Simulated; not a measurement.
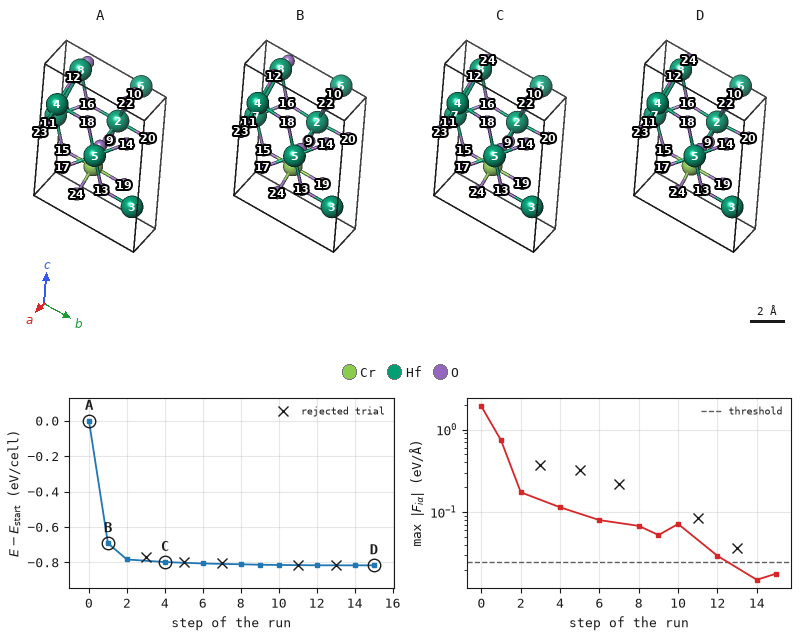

Frames of a relaxation of a defect cell of composition Hf$_{7}$CrO$_{16}$, marked on the history of the run. A ball-and-stick model of the cell of the calculation (origin shifted), seen slightly off an axis.

Case: Cr on a Hf site (a), charge +0, atoms relaxed at the host's cell.

Theory: DFT PBEsol, scalar-relativistic, plane waves, PAW.

Input
```yaml
crystal:
  lattice:
    - [-4.8301248097, 4.8301248097, 0.0]
    - [-4.8301248097, -4.8301248097, 0.0]
    - [4.8301248097, 0.0, 6.4194328281]
  atoms:
    - { symbol: Cr, position: [0.0036781438, 1.0023991807, 0.0035932497], spin: 3.0 }
    - { symbol: Hf, position: [0.25, 0.25, 0.5] }
    - { symbol: Hf, position: [0.5, 0.5, 0.0] }
    - { symbol: Hf, position: [0.75, 0.75, 0.5] }
    - { symbol: Hf, position: [0.625, 0.125, 0.25] }
    - { symbol: Hf, position: [0.875, 0.375, 0.75] }
    - { symbol: Hf, position: [0.125, 0.625, 0.25] }
    - { symbol: Hf, position: [0.375, 0.875, 0.75] }
    - { symbol: O, position: [0.9412913096, 0.1269652108, 0.2461008774] }
    - { symbol: O, position: [0.1800300977, 0.375, 0.75] }
    - { symbol: O, position: [0.4300300977, 0.625, 0.25] }
    - { symbol: O, position: [0.6983501362, 0.873939894, 0.752674325] }
    - { symbol: O, position: [0.5, 0.1949699023, 0.0] }
    - { symbol: O, position: [0.75, 0.4449699023, 0.5] }
    - { symbol: O, position: [0.0121501855, 0.6979241141, 0.0016213134] }
    - { symbol: O, position: [0.25, 0.9449699023, 0.5] }
    - { symbol: O, position: [0.5, 0.8050300977, 0.0] }
    - { symbol: O, position: [0.75, 0.0550300977, 0.5] }
    - { symbol: O, position: [-0.013462233, 0.3105398506, -0.0047433474] }
    - { symbol: O, position: [0.25, 0.5550300977, 0.5] }
    - { symbol: O, position: [0.3153623258, 0.1101516352, 0.2592564148] }
    - { symbol: O, position: [0.5699699023, 0.375, 0.75] }
    - { symbol: O, position: [0.8199699023, 0.625, 0.25] }
    - { symbol: O, position: [0.0725472565, 0.879505397, 0.7533153021] }
  host:
    lattice:
      - [4.8301248097, 0.0, 0.0]
      - [0.0, 4.8301248097, 0.0]
      - [0.0, 0.0, 3.209716414]
    atoms:
      - { symbol: Hf, position: [0.0, 0.0, 0.0] }
      - { symbol: Hf, position: [0.5, 0.5, 0.5] }
      - { symbol: O, position: [0.1949699023, 0.8050300977, 0.5] }
      - { symbol: O, position: [0.3050300977, 0.3050300977, 0.0] }
      - { symbol: O, position: [0.6949699023, 0.6949699023, 0.0] }
      - { symbol: O, position: [0.8050300977, 0.1949699023, 0.5] }
basis:
  ecutwfc: 420
  xc_grid: 2
kpoints:
  mp_grid: { grid: [2, 2, 2], shift: [0.0, 0.0, 0.0] }
hamiltonian:
  xc: pbesol
scf:
  occupations: { method: gaussian, width: 0.01 }
output:
  forces: true
  stress: false
  eigenvalues: true
  populations: true
  charged_corrections:
    defect_position: [0.0, 1.0, 0.0]
    epsilon: [[27.3137, 0.0, 0.0], [0.0, 27.3137, 0.0], [0.0, 0.0, 31.2391]]
  write_density: true
  write_potential: true
  elf: true
  volumetric_format: npy
magnetization:
  spin_polarized: true
relax:
  adjacent_minimum: "off"
  f_tol: 0.025
  max_steps: 45
```

Command:
```bash
dft run input.yaml --threads 4 --pin off --max-ram 10240MiB --backend cpu --events-out ev --progress --plain --runs-dir out
```

What happens along the run?

Answer. After 10 accepted moves (15 points after the start) the energy has fallen by 0.816 eV per cell of the calculation. Largest force component: 1.9 eV/Å at the start, 0.018 eV/Å at the end. The line search rejected the trial steps at points 3, 5, 7, 11, 13 of the run, counted from 0. The atom that moves furthest is O21 (0.19 Å roughly along [0 1 −3]). Largest moves by element: O 0.19 Å, Cr 0.12 Å, Hf 0.08 Å. The cell stays as it was. Among the contacts that change: Cr1–O15 2.074 → 1.861 Å, Cr1–O24 2.083 → 1.917 Å, Hf8–O12 2.200 → 2.081 Å, Hf8–O24 2.078 → 2.175 Å. Bond angles that change, for instance: O19–Cr1–O21 96.4° → 87.4°, O15–Cr1–O21 85.4° → 92.6°, Cr1–O21–Hf5 125.4° → 132.5°. The run took 2.5 min on 4 threads of AMD EPYC 9R45 96-Core Processor (Zen 5) (shared host), peak memory 1.8 GiB. From step 0 to 1: O21 moves most (0.19 Å), energy −0.692 eV per cell of the calculation. From step 1 to 4: O24 moves most (0.06 Å), energy −0.106 eV per cell of the calculation. From step 4 to 15: Cr1 moves most (0.08 Å), energy −18.7 meV per cell of the calculation.

```tsv
step	E − E(0), meV/atom	largest force component, eV/Å	note
0	0.00	1.9100	
1	-28.81	0.7377	
2	-32.62	0.1736	
3	-32.08	0.3761	rejected
4	-33.23	0.1142	
5	-33.12	0.3213	rejected
6	-33.57	0.0799	
7	-33.42	0.2178	rejected
8	-33.76	0.0680	
9	-33.86	0.0526	
10	-33.92	0.0717	
11	-33.90	0.0843	rejected
12	-33.99	0.0294	
13	-33.98	0.0371	rejected
14	-34.00	0.0151	
15	-34.01	0.0180
```

Limits of the set-up: the periodic images lie only 6.8 Å apart, so the values are limited by the cell's size.
